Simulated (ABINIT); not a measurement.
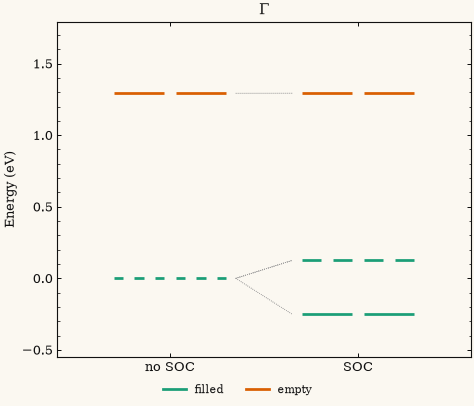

Levels at Γ, each bar one state with spin counted. Zero is the valence top without spin-orbit coupling, and the two sets are aligned on the mean of the six top valence states at Γ.

System: zincblende ZnSe, space group F-43m, 2 atoms in the primitive cell; cubic a = 5.668 Å. Run without spin-orbit coupling: PBE, JTH PAW PBE v2.0, 8×8×8 k mesh, 599 eV cutoff, Fermi-Dirac smearing of 0.05 eV (ABINIT). Run with it: PBE, JTH PAW PBE v2.0, 8×8×8 k mesh, 599 eV cutoff, Fermi-Dirac smearing of 0.05 eV (ABINIT). Neither carries moments.

How does spin-orbit coupling split the valence top at Γ?

The threefold valence top at Γ (six states with spin) splits into a fourfold level on top and a twofold one 0.38 eV below it, the split-off level.

What happens to the direct gaps?

The vertical gap goes from 1.29 to 1.17 eV at Γ. A third of the splitting is 0.13 eV, which accounts for the change at Γ: the fourfold level rises by about that much.

And the smallest gap over all k points computed?

It narrows from 1.29 eV (valence top at Γ, conduction bottom at Γ) to 1.17 eV.

LDA, GGA and most meta-GGA functionals understate gaps.

Wall time of the runs with 2 atoms in the input: PBE band structure, 2.2 min; PBE band structure with spin-orbit coupling, 13 min. They ran on one thread of Arm Neoverse V1. Launch command: `abinit run.abi > log 2>&1`. This isn't a like-for-like benchmark. The hosts were shared with other jobs, which can slow a run.
